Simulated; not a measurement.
**What a change does: single-point calculation on MgO**

System: MgO (2 atoms in the cell).
Method of run A: DFT r2SCAN, scalar-relativistic, plane waves, PAW, no spin polarisation.

The structure derives from an entry of the Crystallography Open Database. Text and figures count atoms from 1; the logs count them from 0 in places.

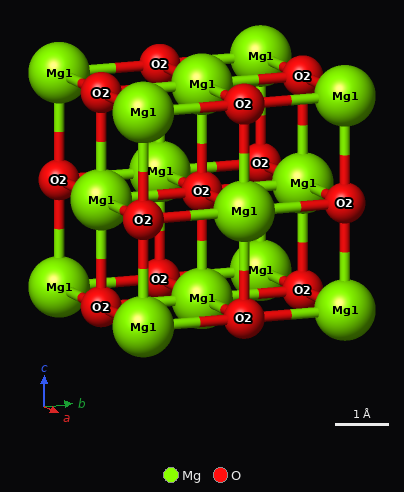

Fig. 1: The structure (ball-and-stick view of the cell 4 times as large as that of the calculation, set on its symmetry axes, seen slightly off an axis; atoms are numbered from 1 in the order of the input). Near neighbours in the crystal (not all of them lie inside the picture): Mg has 6 O at 2.08 Å; O has 6 Mg at 2.08 Å.

### Input file, run A
```yaml
crystal:
  lattice:
    - [0.0, 2.0809329073, 2.0809329073]
    - [2.0809329073, 0.0, 2.0809329073]
    - [2.0809329073, 2.0809329073, 0.0]
  atoms:
    - { symbol: Mg, position: [0.0, 0.0, 0.0] }
    - { symbol: O, position: [0.5, 0.5, 0.5] }
basis:
  ecutwfc: 500
kpoints:
  mp_grid: { grid: [10, 10, 10] }
hamiltonian:
  xc: r2scan
scf:
  occupations: { method: gaussian, width: 0.02 }
output:
  forces: true
  stress: true
  eigenvalues: true
```

Launched with:
```bash
dft run input.yaml --threads 1 --pin off --max-ram 2560MiB --backend cpu --events-out ev --progress --plain --runs-dir out
```

Hardware: 1 thread of Arm Neoverse V1, 112 GiB of memory available, shared host.

### Output, shortened to warnings, some set-up lines, iterations and results (run A)
```
Basis set: ecut = 500 eV, 459 PW (Γ), exchange–correlation on 96×96×96 points (64 copies of the dense FFT grid, shifted against one another)
Symmetry: 48 space group operations
k-points: 47 of 1000
Initial density: superposition of atomic densities (neutral atoms: chi_scale 0, normalization atom), corrected by the library's trained network
[...]
SCF iter   1: F=—  HF=-2498.236773 eV  |F-HF|=—  |Δ(HF+E_count)|=         —  Δρ=9.83e-3  dr2=9.46e-3  dr2_τ=7.66e-2  ethr=1.77e-3  ⟨swp⟩=5.9  Hψ=3375  notcnv=0
SCF iter   2: F=—  HF=-2498.325710 eV  |F-HF|=—  |Δ(HF+E_count)|=   8.89e-2  Δρ=4.68e-3  dr2=1.59e-3  dr2_τ=2.12e-4  ethr=5.91e-5  ⟨swp⟩=3.0  Hψ=1664  notcnv=0
SCF iter   3: F=—  HF=-2498.325784 eV  |F-HF|=—  |Δ(HF+E_count)|=   7.41e-5  Δρ=9.87e-4  dr2=6.82e-5  dr2_τ=1.14e-5  ethr=9.96e-6  ⟨swp⟩=3.0  Hψ=1064  notcnv=0
SCF iter   4: F=—  HF=-2498.325783 eV  |F-HF|=—  |Δ(HF+E_count)|=   1.31e-6  Δρ=5.10e-5  dr2=1.67e-7  dr2_τ=7.02e-8  ethr=4.26e-7  ⟨swp⟩=1.4  Hψ=695  notcnv=0
SCF iter   5: F=-2498.325783 eV  HF=-2498.325783 eV  |F-HF|=1.78e-8  |Δ(HF+E_count)|=   3.28e-7  Δρ=1.72e-5  dr2=2.48e-8  dr2_τ=4.19e-9  ethr=1.05e-9  ⟨swp⟩=2.1  Hψ=920  …
SCF iter   6: F=-2498.325783 eV  HF=-2498.325783 eV  |F-HF|=1.97e-8  |Δ(HF+E_count)|=   2.32e-9  Δρ=1.20e-5  dr2=2.27e-8  dr2_τ=1.84e-9  ethr=1.55e-10  ⟨swp⟩=2.0  Hψ=1880  …
SCF 1 converged in 6 iterations: F = -2498.325783 eV  dr2 = 2.27e-8
SCF converged after 6 iterations
Free energy (F): -2498.325783 eV
Harris-Foulkes:  -2498.325783 eV  (|F-HF|=1.97e-8)
Internal energy: -2498.325783 eV  (E = F + TS)
E sigma→0 (E₀):  -2498.325783 eV
Fermi energy:    11.168351 eV
--- Per-component energies (eV) ---
  E_band       = -304.794050
  E_kinetic    = 257.677337
  E_local      = -1582.270377  (includes V_loc(G=0)·N_el)
  E_nonlocal   = 142.599660
  E_hartree    = 548.161523
  E_xc         = -103.595717
  E_vxc        = -149.456975  (∫ρ·V_xc dr)
  E_paw        = -455.923314  (= ΣΔE_a)
  E_vpaw       = -79.288559  (= ΣTr[D̂ρ^β])
  E_aug_tail   = 0.000973  (compensation charges beyond the density's cutoff)
  E_vtau       = 9.619872  (kinetic-family band-sum trace: ∫τ·v_τ [+ j·A + Jᵃ·Aᵃ] dr)
  E_ewald      = -1304.917719
  E_core_change = -0.058149  (= ΣΔE_core)
  E_smearing   = -0.000000  (= −TS)
  E_closure    = -0.000000  (closes the sum)
  Σ components = -2498.325783   (vs F -2498.325783, Δ=0.00e0)
--- Forces (eV/Å), atoms counted from 1 ---
  atom   1  Mg    -0.00000000    -0.00000000    -0.00000000
  atom   2  O      0.00000000    -0.00000000     0.00000000
  max |Σ_I F_I| component: 1.18e-29 eV/Å
--- Stress (GPa, compression-positive) ---
        5.421263      -0.000000       0.000000
       -0.000000       5.421263      -0.000000
        0.000000       0.000000       5.421263
  P = ⅓ Tr σ = 5.4213 GPa (54.213 kbar)
```

The input of run B differs as follows (lines with − go, lines with + come):
```diff
-    - [0.0, 2.0809329073, 2.0809329073]
-    - [2.0809329073, 0.0, 2.0809329073]
-    - [2.0809329073, 2.0809329073, 0.0]
+    - [0.0, 2.0592549464, 2.0592549464]
+    - [2.0592549464, 0.0, 2.0592549464]
+    - [2.0592549464, 2.0592549464, 0.0]
```

What does this change do to the results?

With the same functional and potentials, run B lies 14.8 meV per atom higher. The gap on the mesh goes from 6.00 to 6.34 eV. The pressure goes from 5.42 to 11.72 GPa. The volume per atom goes from 9.01 to 8.73 Å³. The cell is scaled evenly with the atoms at fixed fractional positions, so −ΔP/Δ ln V estimates the bulk modulus midway between the two volumes: about 200 GPa. The number of SCF iterations is the same.

### Output, shortened to warnings, some set-up lines, iterations and results (run B)
```
Basis set: ecut = 500 eV, 459 PW (Γ), exchange–correlation on 96×96×96 points (64 copies of the dense FFT grid, shifted against one another)
Symmetry: 48 space group operations
k-points: 47 of 1000
Initial density: superposition of atomic densities (neutral atoms: chi_scale 0, normalization atom), corrected by the library's trained network
[...]
SCF iter   1: F=—  HF=-2498.202962 eV  |F-HF|=—  |Δ(HF+E_count)|=         —  Δρ=9.81e-3  dr2=8.40e-3  dr2_τ=8.20e-2  ethr=1.77e-3  ⟨swp⟩=5.9  Hψ=3383  notcnv=0
SCF iter   2: F=—  HF=-2498.296158 eV  |F-HF|=—  |Δ(HF+E_count)|=   9.32e-2  Δρ=4.58e-3  dr2=1.62e-3  dr2_τ=1.75e-4  ethr=5.25e-5  ⟨swp⟩=3.0  Hψ=1670  notcnv=0
SCF iter   3: F=—  HF=-2498.296256 eV  |F-HF|=—  |Δ(HF+E_count)|=   9.75e-5  Δρ=1.18e-3  dr2=7.53e-5  dr2_τ=1.20e-5  ethr=1.01e-5  ⟨swp⟩=3.0  Hψ=1128  notcnv=0
SCF iter   4: F=—  HF=-2498.296260 eV  |F-HF|=—  |Δ(HF+E_count)|=   3.82e-6  Δρ=5.15e-4  dr2=3.89e-5  dr2_τ=4.81e-6  ethr=4.71e-7  ⟨swp⟩=2.1  Hψ=855  notcnv=0
SCF iter   5: F=-2498.296248 eV  HF=-2498.296248 eV  |F-HF|=1.17e-7  |Δ(HF+E_count)|=   1.21e-5  Δρ=3.41e-5  dr2=5.38e-8  dr2_τ=2.82e-8  ethr=2.43e-7  ⟨swp⟩=2.0  Hψ=724  …
SCF iter   6: F=-2498.296248 eV  HF=-2498.296248 eV  |F-HF|=3.20e-9  |Δ(HF+E_count)|=   1.13e-7  Δρ=1.19e-5  dr2=6.28e-9  dr2_τ=1.74e-9  ethr=3.36e-10  ⟨swp⟩=2.2  Hψ=1973  …
SCF 1 converged in 6 iterations: F = -2498.296248 eV  dr2 = 6.28e-9
SCF converged after 6 iterations
Free energy (F): -2498.296248 eV
Harris-Foulkes:  -2498.296248 eV  (|F-HF|=3.20e-9)
Internal energy: -2498.296248 eV  (E = F + TS)
E sigma→0 (E₀):  -2498.296248 eV
Fermi energy:    11.744655 eV
--- Per-component energies (eV) ---
  E_band       = -297.989353
  E_kinetic    = 258.673077
  E_local      = -1562.281352  (includes V_loc(G=0)·N_el)
  E_nonlocal   = 142.671144
  E_hartree    = 541.122407
  E_xc         = -103.913617
  E_vxc        = -149.865729  (∫ρ·V_xc dr)
  E_paw        = -455.856133  (= ΣΔE_a)
  E_vpaw       = -79.035578  (= ΣTr[D̂ρ^β])
  E_aug_tail   = 0.001080  (compensation charges beyond the density's cutoff)
  E_vtau       = 9.603245  (kinetic-family band-sum trace: ∫τ·v_τ [+ j·A + Jᵃ·Aᵃ] dr)
  E_ewald      = -1318.654705
  E_core_change = -0.058149  (= ΣΔE_core)
  E_smearing   = -0.000000  (= −TS)
  E_closure    = 0.000000  (closes the sum)
  Σ components = -2498.296248   (vs F -2498.296248, Δ=0.00e0)
--- Forces (eV/Å), atoms counted from 1 ---
  atom   1  Mg    -0.00000000    -0.00000000     0.00000000
  atom   2  O      0.00000000    -0.00000000     0.00000000
  max |Σ_I F_I| component: 1.64e-29 eV/Å
--- Stress (GPa, compression-positive) ---
       11.723395       0.000000       0.000000
        0.000000      11.723395      -0.000000
        0.000000       0.000000      11.723395
  P = ⅓ Tr σ = 11.7234 GPa (117.234 kbar)
```

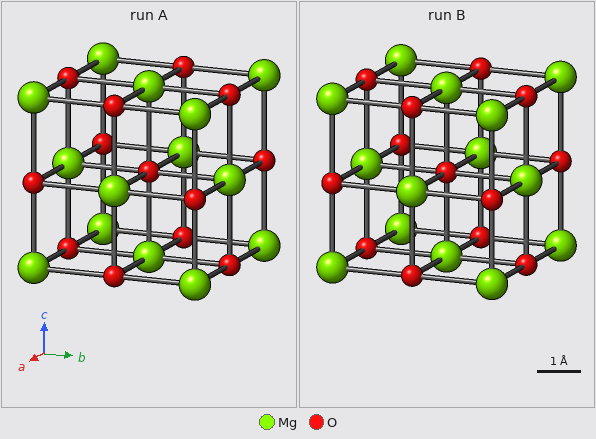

Fig. 2: The two input geometries at one scale (ball-and-stick view of the cell 4 times as large as that of the calculation, set on its symmetry axes, seen slightly off an axis). The atoms keep their places relative to the cell (all moves are under 0.005 Å). Cell: a = b = c 4.162 → 4.119 Å (−1.0 %). Volume −3.1 %. Among the contacts that change: Mg–O 2.081 → 2.059 Å.

### The two runs side by side

| quantity | run A | run B |
| --- | --- | --- |
| outcome | converged | converged |
| free energy per atom (eV) | −1249.1629 | −1249.1481 |
| gap on the mesh (eV) | 6.00 | 6.34 |
| pressure (GPa) | 5.42 | 11.72 |
| volume per atom (Å³) | 9.01 | 8.73 |
| largest force (eV/Å) | 0.000 | 0.000 |
| SCF iterations | 6 | 6 |
| irreducible k-points | 47 | 47 |
| plane waves at Γ | 459 | 459 |
| wall time (shared host) | 2.1 s | 2.1 s |

For run A: The cell is under a pressure of 5.4 GPa at this level, so it is not at its volume of zero pressure. For run B: The cell is under a pressure of 11.7 GPa at this level, so it is not at its volume of zero pressure.
